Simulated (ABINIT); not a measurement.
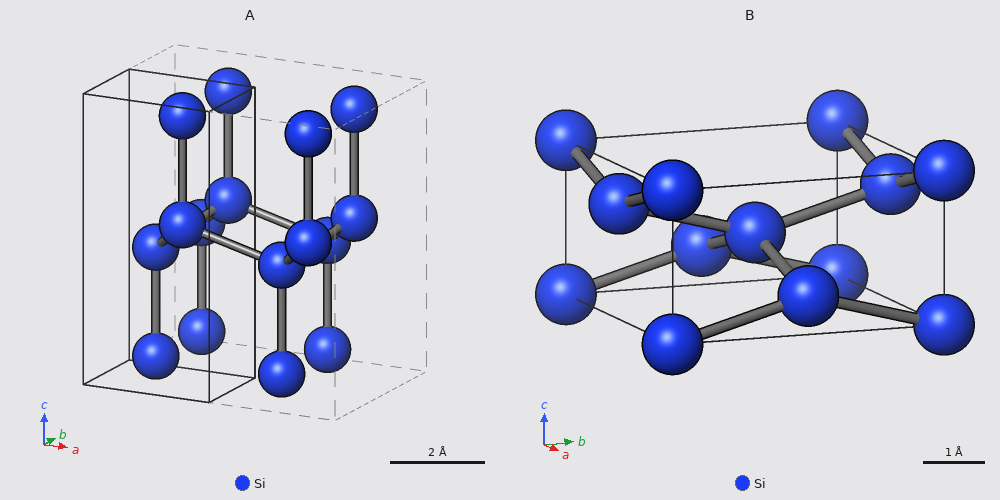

Two structures of Si, each relaxed (cell and atoms) at zero pressure; conventional cells in solid outline, small ones repeated, each panel with its own scale. Alike in all runs: ABINIT 10.8.3 (patched build); functional LDA; potentials JTH PAW LDA v2.0; cutoff 408 eV; occupations fermi-dirac, width 0.05 eV; no spin polarisation; no spin-orbit coupling.

Name the structure in each panel.

A: hexagonal diamond (lonsdaleite type), P6₃/mmc; B: β-tin type, I4₁/amd.

Rank them by energy, lowest first.

A, then B (+204 meV/atom), static energies at zero smearing.

Could pressure favour another of these structures?

B is denser (14.8 against 19.7 Å³/atom), so pressure favours it. Setting PΔV equal to ΔE at fixed volumes gives a first estimate of 6.7 GPa for the crossing; compression of both forms, other phases and heat would move it.

Collect the results in a table.

| panel | space group | E − E(lowest) (meV/atom) | volume (Å³/atom) | gap (eV) |
| --- | --- | --- | --- | --- |
| A | P6₃/mmc | 0 | 19.7 | 0.28 |
| B | I4₁/amd | 204 | 14.8 | metal |

The starts are database entries or structure types tried for this composition, and the most stable form need not be among them. Gaps are the least found among the computed k-points; where the band edges lie elsewhere, the true gap is smaller, at times by an eV.

Caveat: semilocal functionals give gaps below the measured ones; gaps of a few tenths of an eV or less are fragile: at this level of theory the bands may already be inverted off the mesh, while measured gaps, where the compound is known, are often wider than semilocal functionals give.

Timing: of two timed runs behind this (LDA cell relaxation; inputs of 2 to 4 atoms), the shorter needed 42 s of wall time and the longer 6.1 min, on one thread of AMD EPYC 7R43 (Zen 3) or Intel Xeon Platinum 8488C (Sapphire Rapids). Launch command: `abinit run.abi > log 2>&1`. The hosts were shared with other jobs.
